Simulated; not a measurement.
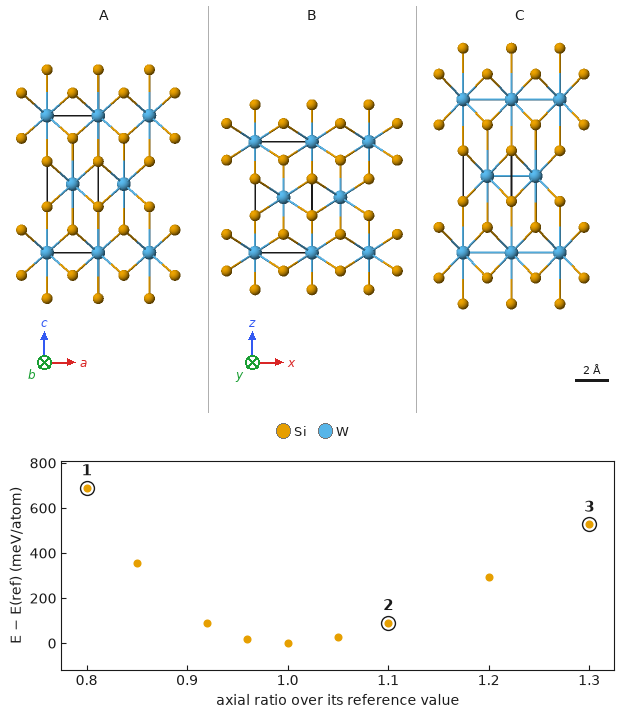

A scan of solid Si₂W (I4/mmm): the ratio of the cell's length along z to its lengths across, counted as 1 for the reference, is changed at fixed volume (a c/a path), with the atoms kept at their fractional coordinates. x, y and z are the Cartesian axes of the input. The frames are shuffled; the numbered points of the plot belong to them. Style: ball-and-stick. Shown: the conventional cell (2 times the calculation's cell), repeated 2 × 2 × 1 with one cell outlined, along the b axis. Lengths and directions refer to the drawn axes.

Method: DFT PBE, scalar-relativistic, plane waves, PAW. Settings: plane-wave cutoff 420 eV; k-point mesh 22 × 22 × 22; occupations gaussian; smearing width 0.15 eV; no spin polarisation. Energies (free energies at the smearing named) are counted from the relaxed crystal.

> Match the frames to the points.

Point 1 is frame B (the relative ratio 0.80, 690 meV/atom); 2 is frame A (the relative ratio 1.10, 92 meV/atom); 3 is frame C (the relative ratio 1.30, 528 meV/atom). The lowest computed point lies at the relative ratio 1.00 (0 meV/atom). The end points stand at 690 meV/atom (0.80) and 528 meV/atom (1.30). The distortion keeps the space group I4/mmm. At the relative ratio 1.30 the cell of the drawing goes a 3.229 → 2.959 Å, b 3.229 → 2.959 Å, c 7.867 → 9.370 Å.

Run times: 9 of the runs behind this (PBE single point; inputs of 3 atoms) took 13 to 25 s of wall time each (median 22 s), on one thread of Intel Xeon 6975P-C (Granite Rapids). Launch command: `dft run input.yaml --threads 1 --pin off --max-ram 2560MiB --backend cpu --events-out ev --progress --plain --runs-dir out`. The hosts were shared with other jobs. The program was a development build.
